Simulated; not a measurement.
**GaN: single-point calculation (part 2 of 2)**

The same run, continued: GaN (slab, 20 atoms in the cell); DFT PBE, scalar-relativistic, plane waves, PAW, no spin polarisation; cutoff 420 eV, 7×6×1 k-mesh, Gaussian smearing of 0.1 eV. The structure derives from an entry of the Crystallography Open Database. It belongs to a series of runs on one base structure; here: the substrate alone at its places in the stack.

Geometry of the input (Å; fractional positions):
```
5.2430  0.0000  0.0000
0.0000  5.5745  0.0000
0.0000  0.0000  28.7201
Ga 1.0081  0.8805  0.2706
Ga 0.5081  0.1455  0.2705
N  0.3566  0.8441  0.2626
N  0.8566  0.1818  0.2627
Ga 0.9826  0.3484  0.3174
Ga 0.4826  0.6777  0.3174
N  0.3588  0.3475  0.3186
N  0.8588  0.6786  0.3186
Ga 0.9844  0.8471  0.3756
Ga 0.4844  0.1794  0.3756
N  0.3609  0.8460  0.3749
N  0.8609  0.1804  0.3750
Ga 0.9837  0.3448  0.4317
Ga 0.4837  0.6822  0.4317
N  0.3569  0.3538  0.4308
N  0.8569  0.6732  0.4308
Ga 0.9862  0.8477  0.4846
Ga 0.4861  0.1798  0.4846
N  0.3499  0.8611  0.4839
N  0.8499  0.1665  0.4840
```

Output, continued:
```
  k-point 0: bands = ["-17.0300", "-16.7016", "-16.4891", "-16.3632", "-16.2967", "-16.2075", "-16.1977", "-16.1175", "-16.0345", "-16.0143", "-15.1143", "-15.0989", "-15.0654", "-15.0649", "-15.0615", "-14.9943", "-14.9895", "-14.9733", "-14.9662", "-14.9584", "-14.9383", "-14.9306", "-14.9223", "-14.9098", "-14.8980", "-14.8679", "-14.8510", "-14.8388", "-14.8185", "-14.8043", "-14.7851", "-14.7793", "-14.7467", "-14.7452", "-14.7201", "-14.7092", "-14.7028", "-14.6923", "-14.6496", "-14.6390", "-14.6209", "-14.6084", "-14.5990", "-14.5627", "-14.5508", "-14.5169", "-14.5100", "-14.4993", "-14.4893", "-14.4840", "-14.4746", "-14.3266", "-13.4228", "-13.2381", "-13.1717", "-12.9026", "-12.8649", "-12.7888", "-12.6519", "-12.3708", "-8.0789", "-7.4265", "-7.3832", "-6.7171", "-6.5797", "-6.4683", "-6.3921", "-6.0710", "-5.8578", "-5.2470", "-5.0099", "-4.7828", "-4.6433", "-4.4599", "-4.2169", "-3.9678", "-3.8045", "-3.7898", "-3.4711", "-3.1823", "-3.1338", "-2.9590", "-2.4767", "-2.2039", "-2.1675", "-2.0691", "-1.6295", "-1.5902", "-1.3910", "-1.2535", "-0.2010", "1.1345", "1.1653", "2.1431", "2.8702", "3.5538", "3.7110", "4.1285", "4.1439", "4.2212", "4.4365", "4.5191", "4.9387", "5.0524", "5.0533", "5.4264", "5.6701", "5.8675", "6.0617", "6.2226"]
  k-point 1: bands = ["-16.9795", "-16.6811", "-16.4950", "-16.3785", "-16.3002", "-16.2303", "-16.1814", "-16.1158", "-16.0362", "-16.0126", "-15.1144", "-15.0964", "-15.0673", "-15.0620", "-15.0527", "-14.9894", "-14.9865", "-14.9704", "-14.9666", "-14.9589", "-14.9381", "-14.9316", "-14.9199", "-14.9093", "-14.8938", "-14.8704", "-14.8388", "-14.8340", "-14.8137", "-14.8061", "-14.7858", "-14.7808", "-14.7472", "-14.7336", "-14.7241", "-14.7133", "-14.6968", "-14.6844", "-14.6493", "-14.6324", "-14.6161", "-14.6117", "-14.6017", "-14.5620", "-14.5451", "-14.5178", "-14.5113", "-14.5019", "-14.4901", "-14.4837", "-14.4716", "-14.2997", "-13.5753", "-13.3865", "-13.1693", "-13.1308", "-12.7769", "-12.6803", "-12.5631", "-12.3963", "-7.9921", "-7.3555", "-7.2805", "-6.9214", "-6.7673", "-6.3370", "-6.2799", "-5.8768", "-5.5487", "-5.4377", "-5.1399", "-5.0816", "-4.6567", "-4.5937", "-4.0731", "-3.8591", "-3.7466", "-3.4363", "-3.3989", "-3.2180", "-3.1202", "-2.8998", "-2.6004", "-2.5328", "-2.0731", "-1.9657", "-1.9151", "-1.5772", "-1.4163", "-1.3092", "0.2170", "1.1726", "1.3018", "2.2033", "2.8844", "3.6601", "3.8584", "4.1720", "4.2108", "4.3373", "4.4260", "4.5565", "4.8749", "4.9736", "5.0967", "5.2089", "5.2597", "5.7106", "5.7421", "6.1458"]
  k-point 2: bands = ["-16.8526", "-16.6333", "-16.5236", "-16.4289", "-16.3034", "-16.2525", "-16.1695", "-16.1129", "-16.0390", "-16.0099", "-15.1148", "-15.0919", "-15.0642", "-15.0578", "-15.0420", "-14.9847", "-14.9764", "-14.9682", "-14.9639", "-14.9566", "-14.9406", "-14.9327", "-14.9167", "-14.9070", "-14.8853", "-14.8714", "-14.8370", "-14.8164", "-14.8077", "-14.7929", "-14.7845", "-14.7807", "-14.7534", "-14.7326", "-14.7157", "-14.7047", "-14.6670", "-14.6607", "-14.6338", "-14.6282", "-14.6215", "-14.6077", "-14.6031", "-14.5607", "-14.5345", "-14.5201", "-14.5130", "-14.5000", "-14.4975", "-14.4883", "-14.4606", "-14.1850", "-14.0597", "-13.5652", "-13.3208", "-13.0057", "-12.7179", "-12.6781", "-12.5331", "-12.4410", "-7.7432", "-7.2699", "-7.1704", "-7.1029", "-7.0001", "-6.0693", "-5.9687", "-5.7994", "-5.5884", "-5.4798", "-5.2470", "-5.0193", "-4.7241", "-4.4525", "-4.2805", "-4.0169", "-3.6201", "-3.5398", "-3.2619", "-3.1732", "-2.8756", "-2.8096", "-2.7368", "-2.4211", "-2.3586", "-1.9635", "-1.8538", "-1.6127", "-1.4876", "-1.4139", "0.7354", "1.1692", "1.6826", "2.2608", "3.0156", "3.8083", "4.0566", "4.1371", "4.3157", "4.3792", "4.5840", "4.7271", "4.7653", "4.7833", "4.8858", "5.1100", "5.1541", "5.4718", "5.6369", "5.8518"]
  k-point 21: bands = ["-16.6685", "-16.5585", "-16.4830", "-16.4094", "-16.2361", "-16.2074", "-16.1724", "-16.1510", "-15.9869", "-15.9832", "-15.1339", "-15.1327", "-15.0568", "-15.0492", "-15.0476", "-15.0411", "-14.9727", "-14.9705", "-14.9597", "-14.9537", "-14.9191", "-14.9099", "-14.8904", "-14.8796", "-14.8631", "-14.8588", "-14.8265", "-14.8147", "-14.7968", "-14.7935", "-14.7841", "-14.7748", "-14.7650", "-14.7472", "-14.7215", "-14.7108", "-14.6788", "-14.6679", "-14.6641", "-14.6567", "-14.6087", "-14.6048", "-14.5640", "-14.5455", "-14.5302", "-14.5219", "-14.5085", "-14.5041", "-14.4942", "-14.4909", "-14.4411", "-14.1660", "-13.9753", "-13.6633", "-13.2952", "-13.1247", "-13.0656", "-12.9534", "-12.8820", "-12.8237", "-7.5615", "-7.3405", "-7.3012", "-7.1788", "-6.9426", "-6.6891", "-6.0554", "-5.8021", "-5.5823", "-4.7900", "-4.6726", "-4.4314", "-4.3071", "-4.0030", "-3.6746", "-3.5922", "-3.2833", "-3.2193", "-3.1506", "-3.0434", "-2.9589", "-2.8972", "-2.6613", "-2.6234", "-2.4880", "-2.3947", "-1.9250", "-1.8409", "-1.5762", "-1.4522", "0.9140", "0.9626", "2.1108", "2.1606", "3.3632", "3.5717", "3.8175", "3.8714", "3.9934", "4.2176", "4.5103", "4.7179", "4.8041", "4.9468", "5.1077", "5.3833", "5.4941", "5.5343", "6.0333", "6.0865"]
```

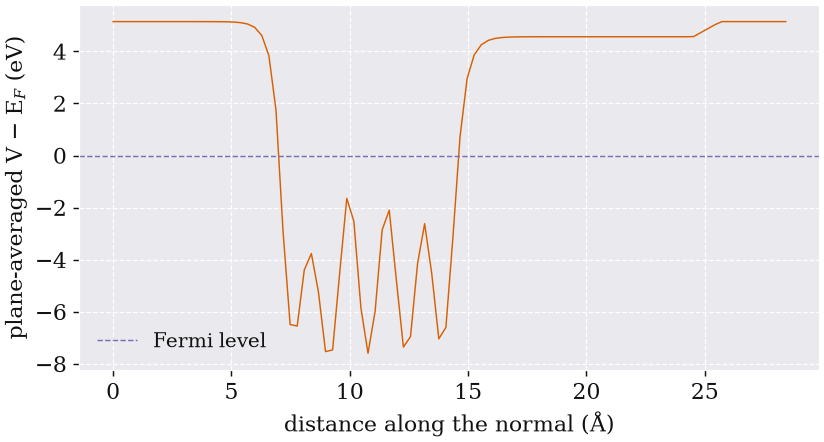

Fig. 1: Plane average of the electrostatic potential energy of an electron across the cell, from the Fermi level. The vacuum level lies 4.56 eV above the Fermi level on the upper side and 5.14 eV on the lower.

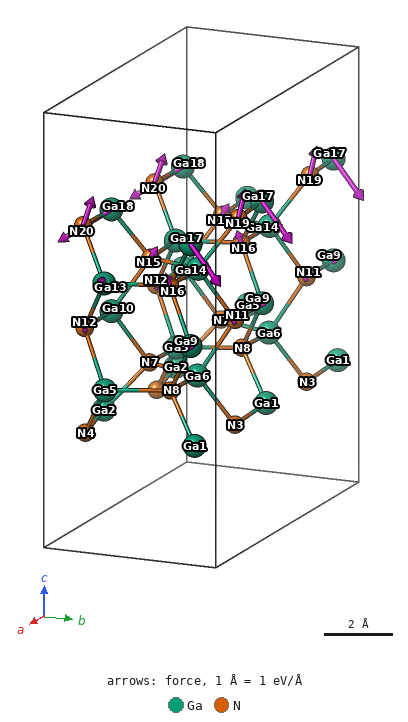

Fig. 2: Forces on the atoms as pink arrows (ball-and-stick view of the 2 × 1 repeat of the cell, with the vacuum cut short, seen slightly off an axis; atoms are numbered from 1 in the order of the input); the smallest are left out. The largest act on Ga18 (1.88 eV/Å); Ga17 (1.87 eV/Å); N19, N20 (1.00 eV/Å). The geometry is not a stationary point of this energy.

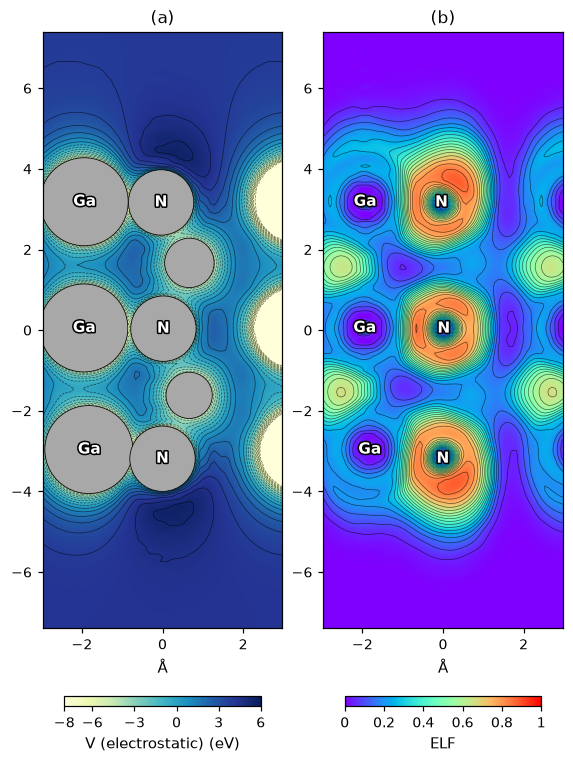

Fig. 3: (a) electrostatic potential (local pseudopotential plus Hartree) felt by an electron; (b) ELF on the (010) plane of the calculation cell, a cut from vacuum to vacuum. Grey discs, where drawn, cover atomic cores. Atoms in the plane: Ga and N. Ga–N (1.85 Å): the ELF is about 0.50 at the midpoint. Ga–N (1.91 Å): the ELF is about 0.50 at the midpoint. Ga–N (1.97 Å): the ELF is about 0.45 at the midpoint. The plotted fields are those of the smooth pseudo-waves, so they aren't physical inside the PAW spheres.

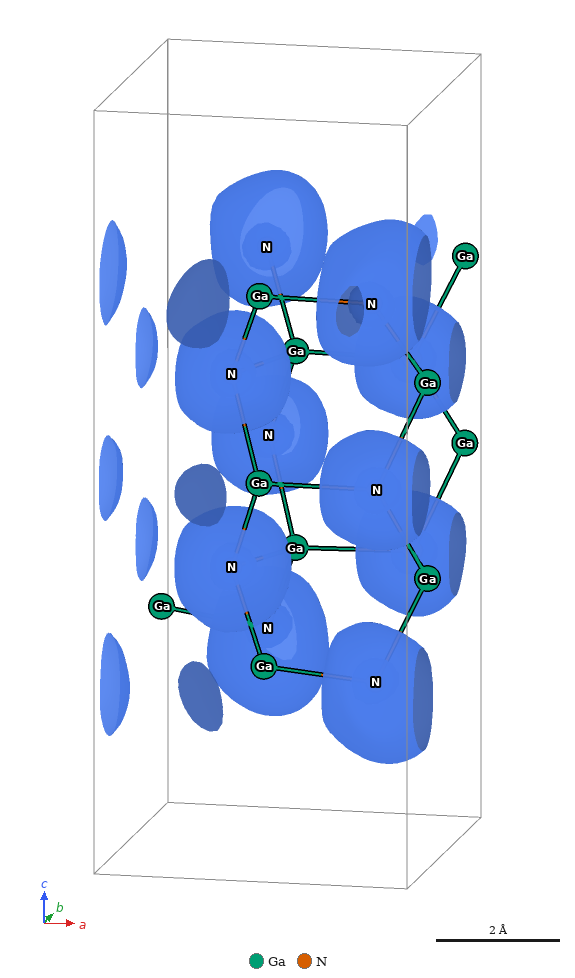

Fig. 4: Isosurface of the electron localisation function at 0.6 (blue), seen slightly off an axis. Core shells and regions of very low density are left out. Sticks mark near contacts. Counts are for one cell; the picture repeats the cell along the surface.  Values along some short contacts: Ga–N (1.85 Å): the ELF is about 0.50 at the midpoint. Ga–N (1.91 Å): the ELF is about 0.50 at the midpoint.

Cost: a run of the PBE single point behind this (20 atoms in its input) took 45 s of wall time on 8 threads of Intel Xeon at 2.7 GHz, with a peak memory of 4 GiB. Command: `dft run input.yaml --threads 8 --pin off --max-ram 20480MiB --backend cpu --events-out ev --progress --plain --runs-dir out`. The host was shared, and the program was a development build.
